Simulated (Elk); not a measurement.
# In in Elk: single point with PBE

Aim: the single point of In with PBE.

All numbers are computed with Elk 11.2.3 (patched build); they aren't measurements. Logs are shortened: lines on timing, memory, paths and dates and some standing lists are left out, and cuts for length are marked.

### 1 The cell of the first run

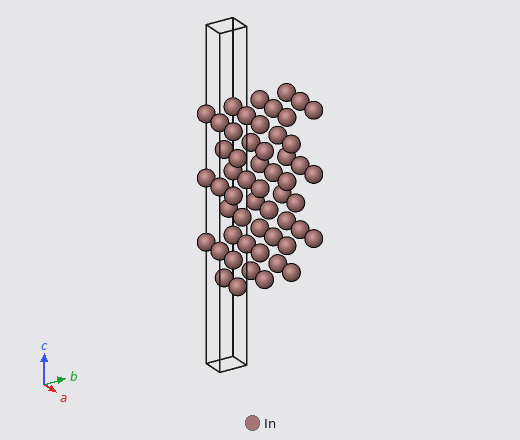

The structure, seen slightly off an axis (indium brown).

### 2 Single point, PBE (the (0 0 1) slab of In, cut from the database cell, not relaxed)

elk.in

```
tasks
  0
  33
  43
  53

xctype
  20

rgkmax
  8.0

gmaxvr
  14.0

lmaxapw
  9

lmaxo
  8

nrmtscf
  1.5

nempty
  8

epspot
  1e-06

epsengy
  1e-05

maxscl
  120

stype
  3

swidth
  0.001837466

tforce
  .true.

plot3d
  0 0 0
  1 0 0
  0 1 0
  0 0 1
  13 13 102

tshift
  .false.

sppath
  './'

avec
  6.35674362704 0.00000000000 0.00000000000
  -3.17837181355 5.50510146638 0.00000000000
  0.00000000000 0.00000000000 53.85650565218

atoms
  1
  'In.in'
  6
  0.6666666700 0.3333333400 0.2631612609   0.000 0.000 0.000
  0.0000000000 0.0000000000 0.3578967565   0.000 0.000 0.000
  0.3333333300 0.6666666600 0.4526322522   0.000 0.000 0.000
  0.0000000000 0.0000000000 0.5473677478   0.000 0.000 0.000
  0.6666666700 0.3333333400 0.6421032435   0.000 0.000 0.000
  0.0000000000 0.0000000000 0.7368387391   0.000 0.000 0.000

ngridk
  6 6 1
```

In.in

```
 'In'                                       : spsymb
 'indium'                                   : spname
  -49.0000                                  : spzn
   209300.4102                              : spmass
  0.285714E-06    2.6000    54.7600    600    : rminsp, rmt, rmaxsp, nrmt
  16                                        : nstsp
   1   0   1   2.00000  T                   : nsp, lsp, ksp, occsp, spcore
   2   0   1   2.00000  T
   2   1   1   2.00000  T
   2   1   2   4.00000  T
   3   0   1   2.00000  T
   3   1   1   2.00000  T
   3   1   2   4.00000  T
   3   2   2   4.00000  T
   3   2   3   6.00000  T
   4   0   1   2.00000  T
   4   1   1   2.00000  F
   4   1   2   4.00000  F
   4   2   2   4.00000  F
   4   2   3   6.00000  F
   5   0   1   2.00000  F
   5   1   1   1.00000  F
   1                                        : apword
    0.1500   0  F                           : apwe0, apwdm, apwve
   0                                        : nlx
   5                                        : nlorb
   0   2                                    : lorbl, lorbord
    0.1500   0  F                           : lorbe0, lorbdm, lorbve
    0.1500   1  F
   1   2                                    : lorbl, lorbord
    0.1500   0  F                           : lorbe0, lorbdm, lorbve
    0.1500   1  F
   2   2                                    : lorbl, lorbord
    0.1500   0  F                           : lorbe0, lorbdm, lorbve
    0.1500   1  F
   1   2                                    : lorbl, lorbord
    0.1500   0  F                           : lorbe0, lorbdm, lorbve
   -2.7840   0  T
   2   2                                    : lorbl, lorbord
    0.1500   0  F                           : lorbe0, lorbdm, lorbve
   -0.6687   0  T
```

Potentials or basis: APW+lo.

Started as:

```console
OMP_NUM_THREADS=8 elk
```

INFO.OUT:

```text
┌─────────────────────────┐
│ Elk code version 11.2.3 │
└─────────────────────────┘

All units are atomic (Hartree, Bohr, etc.)

┌─────────────────────────────────────────────────┐
│ Ground-state run starting from atomic densities │
└─────────────────────────────────────────────────┘

Lattice vectors :
   6.356743627       0.000000000       0.000000000
  -3.178371814       5.505101466       0.000000000
   0.000000000       0.000000000       53.85650565

Reciprocal lattice vectors :
  0.9884283016      0.5706693460      -0.000000000
   0.000000000       1.141338692       0.000000000
   0.000000000      -0.000000000      0.1166652985

Unit cell volume      :    1884.682492
Brillouin zone volume :   0.1316137941

Muffin-tin inner radius fraction :   0.1000000000E-01

Nuclei treated as point charges

Species : 1 (In)
 parameters loaded from : In.in
 name : indium
 nuclear charge    :   -49.00000000
 electronic charge :    49.00000000
 atomic mass :    209300.4102
 muffin-tin radius :    2.600000000
 number of radial points in muffin-tin :    897
 inner part over the whole radius :   0.9845637000E-02
 number on inner part of muffin-tin    :    645
 approximate nuclear radius :   0.8768807633E-04
 number of mesh points to nuclear radius :    335
 atomic positions (lattice), magnetic fields (Cartesian) :
  1 :   0.66666667  0.33333334  0.26316126    0.00000000  0.00000000  0.00000000
  2 :   0.00000000  0.00000000  0.35789676    0.00000000  0.00000000  0.00000000
  3 :   0.33333333  0.66666666  0.45263225    0.00000000  0.00000000  0.00000000
  4 :   0.00000000  0.00000000  0.54736775    0.00000000  0.00000000  0.00000000
  5 :   0.66666667  0.33333334  0.64210324    0.00000000  0.00000000  0.00000000
  6 :   0.00000000  0.00000000  0.73683874    0.00000000  0.00000000  0.00000000

Total number of atoms per unit cell :    6
Total muffin-tin volume :    441.7330598
 ratio of muffin-tin to unit cell volume :   0.2343806247

Spin treatment :
 spin-unpolarised

Number of Bravais lattice symmetries :   24
Number of crystal symmetries         :    6
Crystal has no inversion symmetry
Complex Hermitian eigensolver will be used

k-point grid :      6     6     1
k-point offset :    0.000000000       0.000000000       0.000000000
k-point set is reduced with full crystal symmetry group
Total number of k-points :       10

Muffin-tin radius times maximum |G+k| :    8.000000000
 using average radius
Maximum |G+k| for APW functions       :    3.076923077
Maximum (1/2)|G+k|²                   :    4.733727811
Maximum |G| for potential and density :    14.00000000
Constant for pseudocharge density :    9
 order of it for each species :   16
 order of it for pair densities of each species (exact exchange by exxq0 0: 18) :   13
Radial integration step length :    1

G-vector grid sizes :     30    30   243
Number of G-vectors :    87343

Maximum angular momentum used for
 APW functions            :    9
 outer part of muffin-tin :    8
 inner part of muffin-tin :    2

Total nuclear charge    :   -294.0000000
Total core charge       :    180.0000000
Total valence charge    :    114.0000000
Total excess charge     :    0.000000000
Total electronic charge :    294.0000000

Effective Wigner radius, rₛ :    1.152393373

Number of empty states         :     48
Total number of valence states :    106
Total number of core states    :    180

Third-order local-orbitals added for an l without core states : T
Total number of local-orbitals :    102

Exchange-correlation functional :     20     0     0
 Perdew-Burke-Ernzerhof, Phys. Rev. Lett. 77, 3865 (1996)
 gradient requirement :    1
 generalised gradient approximation (GGA)
[... 18 lines left out ...]

Energies :
 Fermi                       :    -0.25174845139204E-01
 sum of occupied eigenvalues :     -21318.125629093
 electron kinetic            :      37078.527970838
 core electron kinetic       :      35824.220239169
 Coulomb                     :     -71421.041305608
 Coulomb potential           :     -57096.652339034
 nuclear-nuclear             :      9757.3771659956
 electron-nuclear            :     -105306.79177578
 Madelung                    :     -42872.715136091
 xc potential                :     -1300.0012608973
 exchange                    :     -944.01726994616
 correlation                 :     -15.800606065968
 electron entropic           :    -0.95118638730460E-03
 total energy                :     -35302.332161968

Density of states at Fermi energy :    86.41024800
 (states/Hartree/unit cell)

Estimated indirect band gap :   0.1012727749E-02
 from k-point 10 to k-point 5
Estimated direct band gap   :   0.8448541671E-02
 at k-point 4

Charges :
 core                        :    180.0000000
 valence                     :    114.0000000
 interstitial                :    10.50682502
 muffin-tins (core leakage)
  species : 1 (In)
   atom 1                    :    47.17812963     (  0.1296436836E-03)
   atom 2                    :    47.26550750     (  0.1307145786E-03)
   atom 3                    :    47.30896017     (  0.1307206998E-03)
   atom 4                    :    47.30228044     (  0.1307209384E-03)
   atom 5                    :    47.26465797     (  0.1307144502E-03)
   atom 6                    :    47.17363926     (  0.1296443734E-03)
 total in muffin-tins        :    283.4931750
 total calculated charge     :    293.9992145
 total charge                :    294.0000000
 error                       :   0.7855204910E-03

┌─────────────────┐
│ Loop number : 2 │
└─────────────────┘

Energies :
 Fermi                       :    -0.23489411814942E-01
 sum of occupied eigenvalues :     -21317.682044744
 electron kinetic            :      37079.000577555
 core electron kinetic       :      35824.315805673
 Coulomb                     :     -71421.140894504
 Coulomb potential           :     -57103.520010264
 nuclear-nuclear             :      9757.3771659956
 electron-nuclear            :     -105300.11908126
 Madelung                    :     -42869.380889372
 xc potential                :     -1293.1626120348
 exchange                    :     -944.02113160580
 correlation                 :     -15.800302455198
 electron entropic           :    -0.93410701520039E-03
 total energy                :     -35301.962685117

Density of states at Fermi energy :    84.71132968
 (states/Hartree/unit cell)

Estimated indirect band gap :   0.1395159020E-02
 from k-point 10 to k-point 3
Estimated direct band gap   :   0.8609101372E-02
 at k-point 4

Charges :
 core                        :    180.0000000
 valence                     :    114.0000000
 interstitial                :    10.50868881
 muffin-tins (core leakage)
  species : 1 (In)
   atom 1                    :    47.18888052     (  0.1295823037E-03)
   atom 2                    :    47.26247017     (  0.1306504941E-03)
   atom 3                    :    47.29829360     (  0.1306654303E-03)
   atom 4                    :    47.29286805     (  0.1306655542E-03)
   atom 5                    :    47.26308929     (  0.1306493641E-03)
   atom 6                    :    47.18570957     (  0.1295824355E-03)
 total in muffin-tins        :    283.4913112
 total calculated charge     :    293.9992150
 total charge                :    294.0000000
 error                       :   0.7849802137E-03

RMS change in Kohn-Sham potential (target) :   0.1463887458     (  0.1000000000E-05)
Absolute change in total energy (target)   :   0.3694768511     (  0.1000000000E-04)

[... 27 loops left out; their totals and residuals stand in TOTENERGY.OUT and RMSDVS.OUT ...]

┌──────────────────┐
│ Loop number : 30 │
└──────────────────┘

Energies :
 Fermi                       :     0.54914645077123E-01
 sum of occupied eigenvalues :     -21299.917982873
 electron kinetic            :      37084.517981383
 core electron kinetic       :      35822.928871839
 Coulomb                     :     -71423.958636769
 Coulomb potential           :     -57131.624990279
 nuclear-nuclear             :      9757.3771659956
 electron-nuclear            :     -105277.23999799
 Madelung                    :     -42858.146141629
 xc potential                :     -1252.8109739771
 exchange                    :     -944.30477954294
 correlation                 :     -15.798394248996
 electron entropic           :    -0.83447476873488E-03
 total energy                :     -35299.544663652

Density of states at Fermi energy :    75.54247453
 (states/Hartree/unit cell)

Estimated indirect band gap :   0.1610802822E-02
 from k-point 10 to k-point 3
Estimated direct band gap   :   0.6619784448E-02
 at k-point 10

Charges :
 core                        :    180.0000000
 valence                     :    114.0000000
 interstitial                :    10.30163765
 muffin-tins (core leakage)
  species : 1 (In)
   atom 1                    :    47.26175617     (  0.1266777474E-03)
   atom 2                    :    47.28989123     (  0.1268674287E-03)
   atom 3                    :    47.29654351     (  0.1269300983E-03)
   atom 4                    :    47.29904022     (  0.1270301532E-03)
   atom 5                    :    47.29024079     (  0.1268383441E-03)
   atom 6                    :    47.26089042     (  0.1266829740E-03)
 total in muffin-tins        :    283.6983623
 total calculated charge     :    293.9992439
 total charge                :    294.0000000
 error                       :   0.7560881459E-03

RMS change in Kohn-Sham potential (target) :   0.3101672494E-06 (  0.1000000000E-05)
Absolute change in total energy (target)   :   0.7648726751E-05 (  0.1000000000E-04)

Convergence targets achieved

┌──────────────────┐
│ Loop number : 31 │
└──────────────────┘

Energies :
 Fermi                       :     0.54914640657746E-01
 sum of occupied eigenvalues :     -21299.917985672
 electron kinetic            :      37084.517972773
 core electron kinetic       :      35822.928867912
 Coulomb                     :     -71423.958637004
 Coulomb potential           :     -57131.624936995
 nuclear-nuclear             :      9757.3771659956
 electron-nuclear            :     -105277.24005172
 Madelung                    :     -42858.146168507
 xc potential                :     -1252.8110214511
 exchange                    :     -944.30477955401
 correlation                 :     -15.798394249519
 electron entropic           :    -0.83447449972512E-03
 total energy                :     -35299.544672509

Density of states at Fermi energy :    75.54244776
 (states/Hartree/unit cell)

Estimated indirect band gap :   0.1610811113E-02
 from k-point 10 to k-point 5
Estimated direct band gap   :   0.6619788602E-02
 at k-point 10

Charges :
 core                        :    180.0000000
 valence                     :    114.0000000
 interstitial                :    10.30163761
 muffin-tins (core leakage)
  species : 1 (In)
   atom 1                    :    47.26175605     (  0.1266777461E-03)
   atom 2                    :    47.28989109     (  0.1268674288E-03)
   atom 3                    :    47.29654363     (  0.1269300974E-03)
   atom 4                    :    47.29904046     (  0.1270301505E-03)
   atom 5                    :    47.29024076     (  0.1268383432E-03)
   atom 6                    :    47.26089040     (  0.1266829730E-03)
 total in muffin-tins        :    283.6983624
 total calculated charge     :    293.9992439
 total charge                :    294.0000000
 error                       :   0.7560881420E-03

┌──────────────────────────────┐
│ Self-consistent loop stopped │
└──────────────────────────────┘

Warning : core states of species 1 leak from the muffin-tin :   0.1270301505E-03

Wrote STATE.OUT

Warning : forces can be off the total's slope at a low rgkmax or by a GGA

Forces :
 species :    1 (In)
  atom :    1
   Hellmann-Feynman          :     0.00000000    0.00000000   -0.00646898
   IBS                       :    -0.00000000   -0.00000000    0.00500292
   total force               :    -0.00000000   -0.00000000   -0.00146605
   total magnitude           :     0.00146605
  atom :    2
   Hellmann-Feynman          :    -0.00000000   -0.00000000   -0.11975853
   IBS                       :     0.00000000    0.00000000    0.12105277
   total force               :     0.00000000    0.00000000    0.00129424
   total magnitude           :     0.00129424
  atom :    3
   Hellmann-Feynman          :    -0.00000000   -0.00000000   -0.11270409
   IBS                       :     0.00000000    0.00000000    0.10885887
   total force               :     0.00000000    0.00000000   -0.00384522
   total magnitude           :     0.00384522
  atom :    4
   Hellmann-Feynman          :     0.00000000    0.00000000    0.10844315
   IBS                       :    -0.00000000    0.00000000   -0.10483606
   total force               :    -0.00000000    0.00000000    0.00360709
   total magnitude           :     0.00360709
  atom :    5
   Hellmann-Feynman          :     0.00000000    0.00000000    0.10330118
   IBS                       :    -0.00000000   -0.00000000   -0.10380890
   total force               :     0.00000000    0.00000000   -0.00050772
   total magnitude           :     0.00050772
  atom :    6
   Hellmann-Feynman          :     0.00000000    0.00000000    0.03083796
   IBS                       :    -0.00000000   -0.00000000   -0.02992030
   total force               :    -0.00000000   -0.00000000    0.00091766
   total magnitude           :     0.00091766
```

It took 2.2 min on 8 threads of Arm Neoverse V2, shared host; peak memory 0.92 GiB.

Results:

| Quantity | Value |
| --- | --- |
| Free energy | -960549.5444 eV |
| Largest force | 0.198 eV/Å |
| Band gap on the k mesh | none (metal or under the smearing width) |
| Work function | 4.03 eV |
| Density of states at the Fermi level | 2.78 states/eV per cell |

Forces in eV/Å, atoms in the order of the input:
```
In   0.000  0.000 -0.075
In   0.000  0.000  0.067
In   0.000  0.000 -0.198
In   0.000  0.000  0.185
In   0.000  0.000 -0.026
In   0.000  0.000  0.047
```

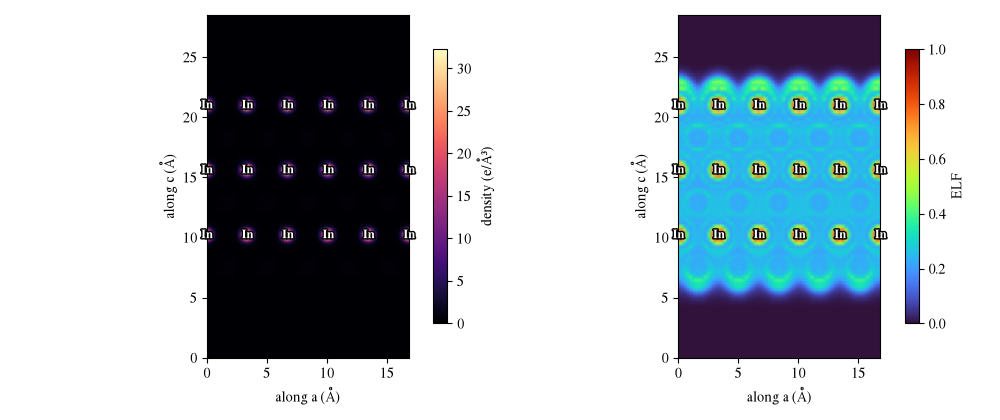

Density (left) and ELF (right) in the ac plane at y = 0.000 (fractional), which holds In. Only atoms in the plane are labelled; the density scale stops at 32.25 e/Å³.

The highest ELF values outside the cores: 0.47 beside In, off the lines to its neighbours, 1.4 Å from In; 0.46 between the atoms, 1.9 Å from In.

Caveat: levels beside a vacuum are less certain in this program; with lmaxo under 10 this program's forces and energies of distorted or low-symmetry cells aren't converged; forces at this basis size can be off by some per cent; some core charge leaks from the spheres.
